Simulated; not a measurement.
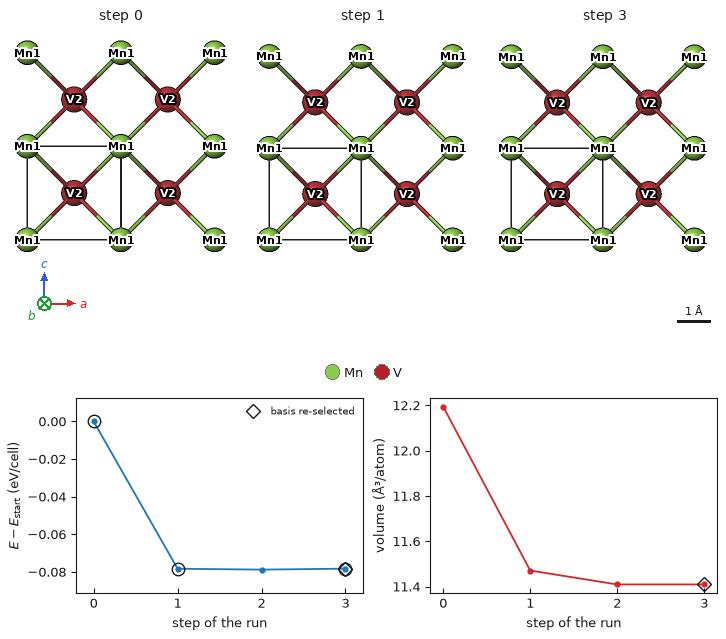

Frames of a relaxation of solid MnV (set up in Pm-3m) (coarse preliminary run), marked on the history of the run. A ball-and-stick model of the cell of the calculation, repeated 2 × 1 × 2 with one cell outlined, seen along the b axis.

Level of theory: DFT PBEsol, scalar-relativistic, plane waves, PAW. (plane-wave cutoff 420 eV; k-point mesh 8 × 8 × 8; occupations gaussian; smearing width 0.1 eV; no spin polarisation; cell and atoms relaxed; force threshold 0.05 eV/Å; at most 80 steps)

What happens along the run?

The energy falls by 78.2 meV per cell of the calculation in 2 accepted moves (3 points after the start). All forces vanish by symmetry, so only the cell relaxes. The pressure goes from −15.18 to 0.14 GPa. At 1 point the geometry stayed and the basis and grid were re-selected for the new cell (energy shift of 0.5 meV per cell of the calculation at most each time). No atom moves by more than 0.005 Å relative to the cell. The volume changes by −6.4 %, with a = b = c 2.900 → 2.836 Å (−2.2 %). Near-neighbour distances that change, for instance: V2–V2 2.900 → 2.836 Å, Mn1–V2 2.511 → 2.456 Å. The space group stays Pm-3m (No. 221). Energy changes below include the shifts from bases selected anew. From step 0 to 1: volume −5.9 %, energy −78.3 meV per cell of the calculation. From step 1 to 3: volume −0.5 %, energy +0.0 meV per cell of the calculation.

| step | E − E(0), meV/atom | pressure, GPa | volume, Å³/atom | note |
| --- | --- | --- | --- | --- |
| 0 | 0.00 | -15.18 | 12.194 |  |
| 1 | -39.14 | -1.26 | 11.471 |  |
| 2 | -39.37 | 0.15 | 11.410 |  |
| 3 | -39.11 | 0.14 | 11.410 | same geometry, new basis |

A run of the PBEsol cell relaxation behind this (2 atoms in its input) took 1.9 s on 4 threads of Arm Neoverse V1, with a peak memory of 0.32 GiB. Launch command: `dft run input.yaml --threads 4 --pin off --max-ram 11264MiB --backend cpu --events-out ev --progress --plain --runs-dir out`. The host was shared, so the time is rough. The program was a development build.
